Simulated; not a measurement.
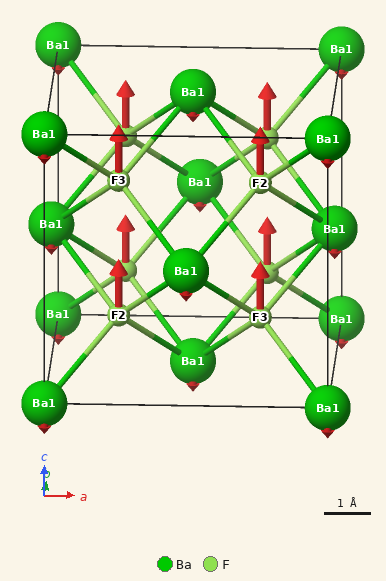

One vibrational mode of solid BaF2 relaxed at 1 GPa at the zone centre. Displacements are drawn as red arrows; their common scale and sign are arbitrary. A ball-and-stick model of the conventional cell (4 times the calculation's cell), seen from a free direction. Lengths and directions refer to the drawn axes.

The calculation used DFT PBE, scalar-relativistic, plane waves, PAW. Settings: plane-wave cutoff 420 eV; k-point mesh 6 × 6 × 6; occupations fixed; target pressure 1 GPa; no spin polarisation.

Frequencies are those without the non-analytic (LO–TO) term.

Q: Describe the mode and give its frequency.

A: This is the T₁u mode (triply degenerate; one member of the set is drawn) at 21.4 meV, the lowest optical level, infrared-active by symmetry. The F sublattice moves against the Ba sublattice, along c; the kinetic energy is shared as F 78 %, Ba 22 %. Its infrared intensity is 16 (D/Å)²/amu for the set. The value is the transverse one; the longitudinal partner lies at 330 cm⁻¹.

Cost: the PBE phonon run behind this took 39 s of wall time on one thread of Arm Neoverse N1, with a peak memory of 0.53 GiB. The command was `dft run input.yaml --threads 1 --pin off --max-ram 1228MiB --backend cpu --events-out ev --progress --plain --runs-dir out`. The host was shared with other jobs. The program was a development build.
